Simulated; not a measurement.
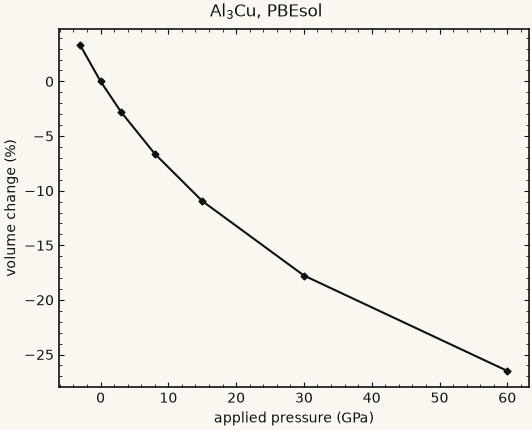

Plotted: volume change against applied pressure for Al₃Cu, space group P4/mmm (No. 123).

Structure:
```yaml
crystal:
  lattice:
    - [2.77970, 0.00000, 0.00000]
    - [0.00000, 2.77970, 0.00000]
    - [0.00000, 0.00000, 7.60300]
  atoms:
    - { symbol: Al, position: [0.00000, 0.00000, 0.50000] }
    - { symbol: Al, position: [0.50000, 0.50000, 0.22070] }
    - { symbol: Al, position: [0.50000, 0.50000, 0.77930] }
    - { symbol: Cu, position: [0.00000, 0.00000, 0.00000] }
```

How it was computed, with an electronic-structure code: volume, enthalpy and cell of a crystal along a series of hydrostatic pressures at zero temperature, keeping its symmetry; changes are against the given cell; the k mesh follows the cell and the gap; plane waves with PAW datasets, Γ-centred k mesh; energies extrapolated to zero smearing. Level: PBEsol, no spin polarisation.

```json
{"setting": "wave cutoff", "value": "420 eV"}
{"setting": "occupations", "value": "Gaussian"}
{"setting": "k mesh at zero pressure", "value": "16×16×6"}
{"setting": "smearing width at zero pressure", "value": "0.1 eV"}
```

From this curve and the settings, what does the calculation give for the change of a, change of c and enthalpy change at the same points?

The change of a falls from 1.06 % at applied pressure −3 GPa to −9.51 % at 60 GPa. The change of c falls from 1.16 % at applied pressure −3 GPa to −10.25 % at 60 GPa. The enthalpy change rises from −0.28 eV/atom at applied pressure −3 GPa to 4.60 eV/atom at 60 GPa.

```csv
applied pressure (GPa),change of a (%),change of c (%),enthalpy change (eV/atom)
-3,1.06,1.16,-0.28
0,0.00,0.00,0.00
3,-0.91,-0.99,0.27
8,-2.19,-2.40,0.71
15,-3.68,-4.02,1.29
30,-6.13,-6.68,2.47
60,-9.51,-10.25,4.60
```

Run times: 7 timed runs behind this (inputs of 4 atoms) took 28 to 40 s of wall time each (median 38 s), on one thread of Arm Neoverse V2 or Intel Xeon Platinum 8488C (Sapphire Rapids). For example: PBEsol cell relaxation, 28 s. Launch command: `dft run input.yaml --threads 1 --pin off --max-ram 2560MiB --backend cpu --events-out ev --progress --plain --runs-dir out`. The hosts were shared with other jobs. The program was a development build.
